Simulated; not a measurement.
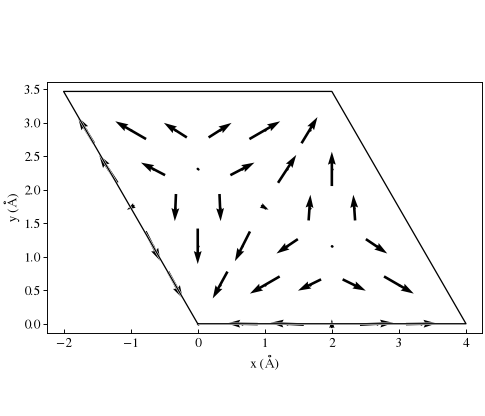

Cu on a GaAs(001) slab cut from the P6_3mc phase, its upper half relaxed before the scan (8 atoms of substrate and one adsorbate in a 1 × 1 cell). Cu is moved over the surface cell at a fixed height above a rigid substrate; the origin of the map has the adsorbate above Ga8; the height is held at 3.10 Å. Places are given modulo a cell vector. The map is drawn in real space over the plane of the surface. Grid: 6 × 6 points; 10 points were computed and 26 follow by symmetry. With one adsorbate in each 1 × 1 cell, its nearest image is 4.0 Å away, so neighbouring adsorbates interact. At a fixed height the lowest place need not be the adsorption site. These are results of an electronic-structure code, DFT PBE+D3(BJ), scalar-relativistic, plane waves, PAW, not measurements. Settings: cutoff 420 eV, k-mesh 9×9×1, gaussian smearing 0.05 eV, spin-polarised.

In the figure: dots at the grid points, arrows along the force (downhill), their lengths compressed, the outline of one cell of the plane.

The arrows alone are given. Where is the energy lowest?

The arrows converge at the top site over a surface Ga atom, (0/6, 0/6) of the cell vectors (read from the interpolated surface).

The energy map of the same scan:

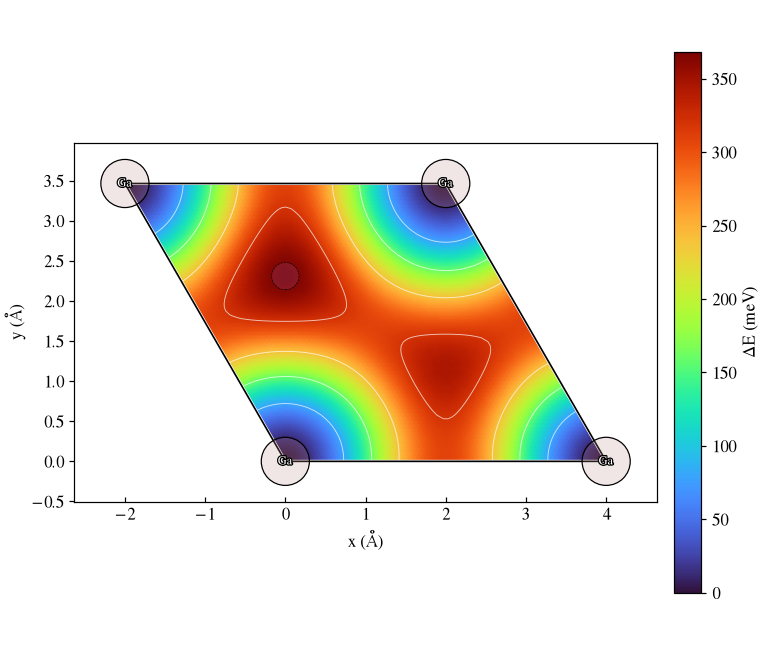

Energies are in meV, from the lowest grid point; between grid points the surface is interpolated.

PAW datasets: the set soft_1.

The run behind this (9 atoms in its input) needed 22 min on 4 threads of Arm Neoverse V1. Command: `dft run input.yaml --threads 4 --pin off --max-ram 12288MiB --backend cpu --events-out ev --progress --plain --runs-dir out`. The host was shared, so the time is rough. The program was a development build.
